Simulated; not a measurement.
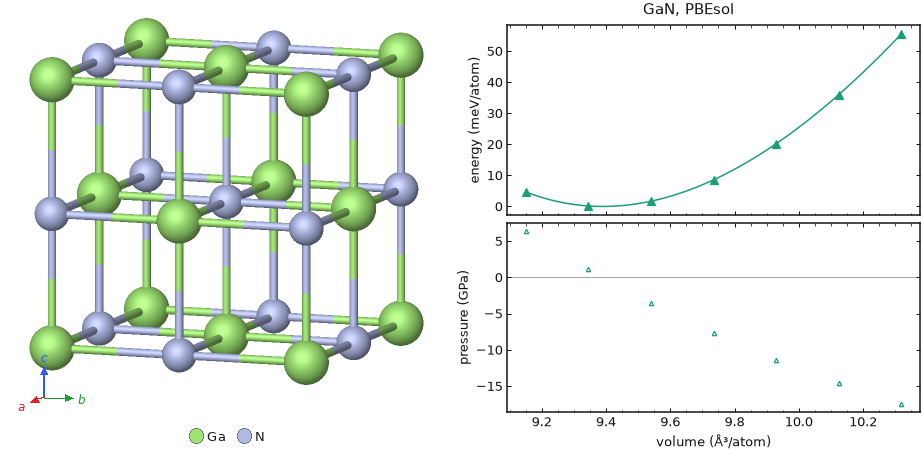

The plot gives the computed energy and pressure against volume for GaN, space group Fm-3m (No. 225). The conventional cell is drawn beside the plot.

The given structure:
```
CELL_PARAMETERS angstrom
0.00000 2.13524 2.13524
2.13524 0.00000 2.13524
2.13524 2.13524 0.00000
ATOMIC_POSITIONS crystal
Ga 0.00000 0.00000 0.00000
N 0.50000 0.50000 0.50000
```

Calculation: plane-wave DFT, no spin polarisation; energies at scaled volumes of the given cell, shape and fractions fixed, counted from the fit's minimum, third-order Birch-Murnaghan fit. Level: PBEsol.

k mesh 11×11×11; occupations Fermi–Dirac; smearing width 0.05 eV; potentials built-in PAW; wave cutoff 420 eV; density cutoff 1680 eV.

### Give the fitted equation-of-state parameters.

A third-order Birch–Murnaghan fit gives V0 = 9.39 Å³/atom, B0 = 233 GPa and B′ = 4.9.

### Read off the course of the pressure.

It falls from 6.36 GPa at volume 9.15 Å³/atom to −17.43 GPa at 10.32 Å³/atom, and changes sign near 9.39 Å³/atom.

Timing: the PBEsol equation of state behind this (2 atoms in its input) needed 5.8 s on 2 threads of Arm Neoverse V1. The host was shared, and the program was a development build.
